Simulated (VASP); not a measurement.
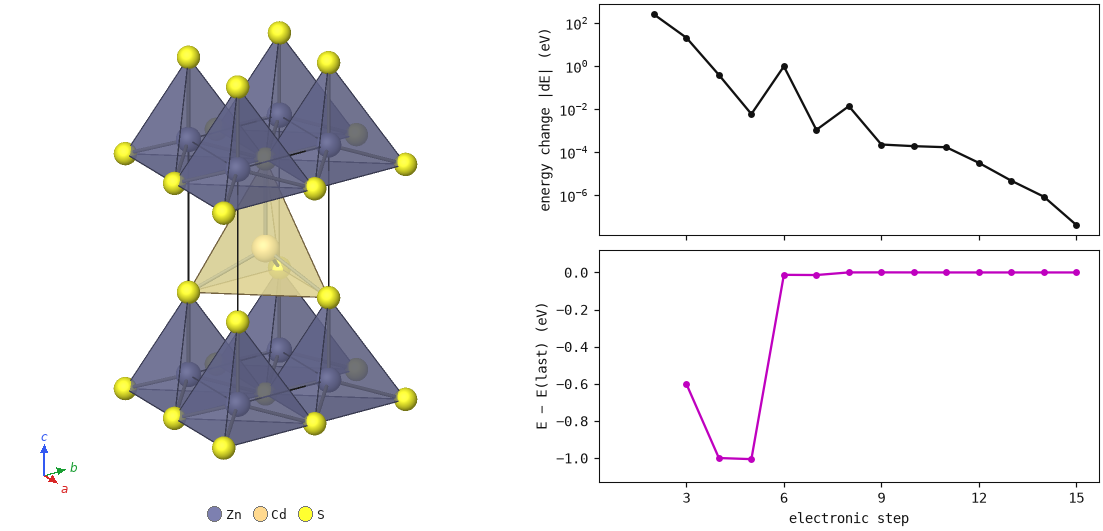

Beside the plot: the structure in its conventional cell.

Plot: Electronic steps of a calculation: energy change |dE|, free energy less its last value. The run: ZnCdS2 (P3m1, 4 atoms in the cell; biaxial_xy strain −2.2%), by VASP, DFT, PBE, plane waves, PAW; cutoff 520 eV, 12×12×4 k-mesh, Fermi–Dirac smearing of 0.02 eV. The first two energies lie far off the scale and aren't drawn.

Converged, in 15 steps. The energy change falls unevenly and jumps up by a factor of two or more twice on the way down, most sharply at step 6 (by a factor of about 200). The jump at step 6 comes where the charge density, held fixed for the first 5 steps, starts to be updated. The energy change starts near 300 and ends near 4 × 10⁻⁸ eV.

The PBE single point behind this (4 atoms in its input) took 2.8 min on one MPI rank of Intel Xeon Platinum 8488C. Launch command: `mpirun -np 1 vasp_std`. The host was shared with other jobs, which can slow a run.
